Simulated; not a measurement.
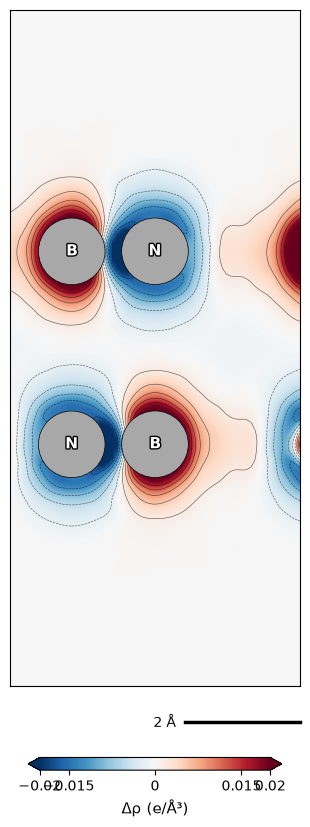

BN (slab). Difference of the valence pseudo-densities of two functionals at the same geometry, on the (110) plane of the calculation cell, a cut from vacuum to vacuum: PBE less r2SCAN.

Both computed with an electronic-structure code (plane waves, PAW), on the same k-point mesh. Grey discs cover the atomic cores.

What does the difference map show?

Against r2SCAN, PBE gives less density around N (−0.013 e/Å³ on average at 0.8 Å from the nucleus) and a change of −0.025 e/Å³ at the midpoint of B–N.

Of two timed runs behind this (inputs of 4 atoms), the shorter needed 29 s of wall time and the longer 36 s, on one thread of AMD EPYC (Zen 3). The hosts were shared with other jobs. The program was a development build.
